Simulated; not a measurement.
The cell of HfTe3 (P2_1/m). The cell is taken from the geometry relaxed with DFT PBE, scalar-relativistic, plane waves, PAW.

Space group P2_1/m (No. 11). a = 5.954 Å, b = 3.914 Å, c = 10.594 Å, α = 90.00°, β = 93.75°, γ = 90.00°
| atom | site | symmetry | x | y | z |
| --- | --- | --- | --- | --- | --- |
| Hf | 2e | m | 0.2690 | 0.7500 | 0.1610 |
| Te | 2e | m | 0.4697 | 0.7500 | 0.6813 |
| Te | 2e | m | 0.7560 | 0.7500 | 0.0495 |
| Te | 2e | m | 0.9548 | 0.7500 | 0.6806 |

> Take as void every point where the procrystal density (the sum of the densities of spherically averaged neutral Hartree-Fock atoms) is below 0.01 e/bohr³. From Rb on the atoms have core potentials, so only their outer electrons count. What do the voids look like?

The voids take about 18 % of the cell (44 Å³ of 246.4 Å³) and are bounded by about 86 Å² of surface per cell. Where they connect, they form a two-dimensional network in layers parallel to (001).

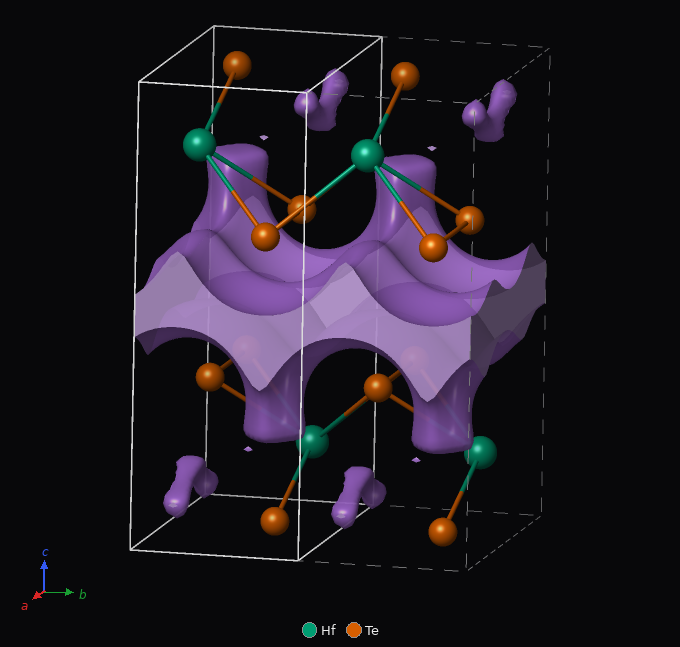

The voids drawn in 1×2×1 cells, view slightly off an axis. Pale faces close the region where the drawn box cuts it.

The PBE cell relaxation behind this (8 atoms in its input) took 69 s on 4 threads (processor not recorded). The command was `dft run input.yaml --threads 4 --pin off --max-ram 8192MiB --backend cpu --events-out ev --progress --plain --runs-dir out`. The program was a development build.
